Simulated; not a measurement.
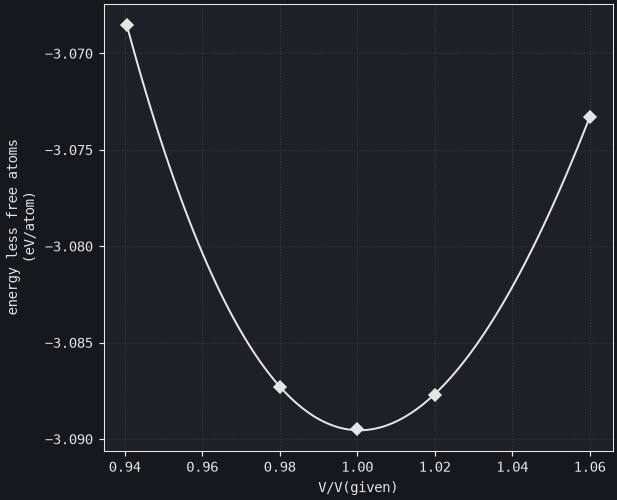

The plot gives the computed energy less free atoms against V/V(given).

Method: periodic Kohn-Sham DFT of a crystal at fixed atoms, scaled to the stated factor times the given cell; pressure positive in compression, energy less spherical unpolarised free atoms. Level: PBE.

Q: For which of these solids was it computed?
A. Os, Fm-3m (No. 225), 14.7 Å³/atom
B. KTaO₃, Pm-3m (No. 221), 12.7 Å³/atom
C. Te, Pm-3m (No. 221), 32.8 Å³/atom

A: C, Te: energy less free atoms from −3.0895 eV/atom to −3.0685 eV/atom, V0 32.79 Å³/atom, B0 50.5 GPa. The others give: Os, energy less free atoms from −10.8597 eV/atom to −10.7467 eV/atom, V0 14.34 Å³/atom, B0 390 GPa; KTaO₃, energy less free atoms from −7.8118 eV/atom to −7.7473 eV/atom.

For KTaO₃, limits of the calculation: no spin-orbit coupling on heavy atoms.

For Os, limits of the calculation: no spin-orbit coupling on heavy atoms.

For Te, limits of the calculation: no spin-orbit coupling on heavy atoms.

Run times: 19 timed runs behind this took 3.6 to 55 s of wall time each (median 18 s), on 1 to 2 threads of various Arm Neoverse and Intel Xeon processors. The hosts were shared with other jobs. The program was a development build.
